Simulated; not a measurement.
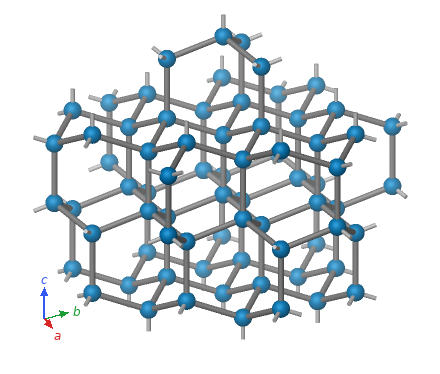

The picture shows a finite piece of the underlying net of a crystal structure, nodes on the atoms' positions. Nodes are coloured by topological kind. Edges to nodes outside the piece are drawn as stubs.

Q: Classify the net: periodicity, connectivity, name.

A: A uninodal 4-connected, three-periodic net. It is the lon net, known from lonsdaleite, wurtzite and tridymite.

Q: Give point symbol and coordination sequence.

A: 6^6, sequence 4, 12, 25, 44.

Where the net comes from. The compound is SiC (space group P6_3mc, No. 186), taken as the end point of a relaxation with DFT PBE, scalar-relativistic, plane waves, PAW. Bonds are taken as C–Si below 2.1 Å; no other contact counts. Atoms with one bond or none are removed and atoms with two bonds are replaced by edges, until no such atom is left. Si and C are 4-connected nodes.

A run of the PBE cell relaxation behind this (4 atoms in its input) took 14 s of wall time on one thread of Arm Neoverse V1. The host was shared, so the time is rough. The program was a development build.
